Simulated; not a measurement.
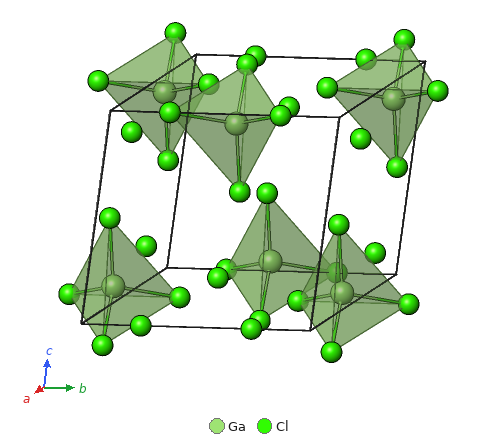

The crystal in a polyhedral representation, seen slightly off an axis. Lines trace the edges of the conventional unit cell. Some neighbours outside the box are added.

GaCl3, space group C2/m (No. 12), a = 11.911 Å, b = 6.747 Å, c = 6.958 Å, α = 90.00°, β = 125.68°, γ = 90.00°. The structure was taken from a structure as deposited in the Crystallography Open Database. Earlier steps of the study, as a rule a relaxation of our own, may have changed the cell and positions, so they can lie some per cent off the listed ones. It went into a calculation with the program.

This one geometry was computed with an electronic-structure code (DFT, plane waves, PAW) at five levels of theory: HSE06, PBE, r2SCAN, PBE0 and PBE with spin-orbit coupling.

Question: Which level gives the highest pressure at this volume, and what does that say about its equilibrium volume?

Answer: Highest: PBE (2.3 GPa) and PBE with spin-orbit coupling (2.3 GPa), which points to the largest equilibrium volume. Lowest, with the smallest volume: r2SCAN (0.6 GPa) and PBE0 (1.0 GPa). Levels within 0.5 GPa of each other can't be told apart.

Question: How does the band gap change with the level of theory?

Answer: PBE with spin-orbit coupling: a gap of 4.11 eV, indirect, though the smallest direct gap is only 3 meV larger; PBE: a gap of 4.12 eV, indirect, though the smallest direct gap is only 9 meV larger; r2SCAN: a gap of 4.74 eV, indirect; HSE06: a gap of 5.62 eV, indirect, though the smallest direct gap is only 7 meV larger; PBE0: a gap of 6.36 eV, indirect, though the smallest direct gap is only 6 meV larger.

Question: Collect the results in a table.

Answer:
| level | cutoff (eV) | k-mesh of the run's cell | gap (eV) | pressure (GPa) |
| --- | --- | --- | --- | --- |
| HSE06 | 420 | 4×4×4 | 5.62 | 1.1 |
| PBE | 420 | 6×6×6 | 4.12 | 2.3 |
| r2SCAN | 500 | 6×6×6 | 4.74 | 0.6 |
| PBE0 | 420 | 4×4×4 | 6.36 | 1.0 |
| PBE with spin-orbit coupling | 420 | 6×6×6 | 4.11 | 2.3 |

Gaps are taken on the k-mesh, the band path or extra points of each run.

Timing: 5 timed runs behind this (inputs of 8 atoms) needed 18 to 88 s of wall time each (median 28 s), on 2 threads of AMD EPYC 7R13 (Zen 3), plus one NVIDIA H100 GPU for 3 of the runs. Of these: PBE band structure, 18 s on 2 threads; r2SCAN single point, 28 s on 2 threads; PBE0 single point, 81 s on one NVIDIA H100 GPU, with 2 threads; HSE06 single point, 88 s on one NVIDIA H100 GPU, with 2 threads. This isn't a like-for-like benchmark. The hosts were shared, so the times are rough. The program was a development build.
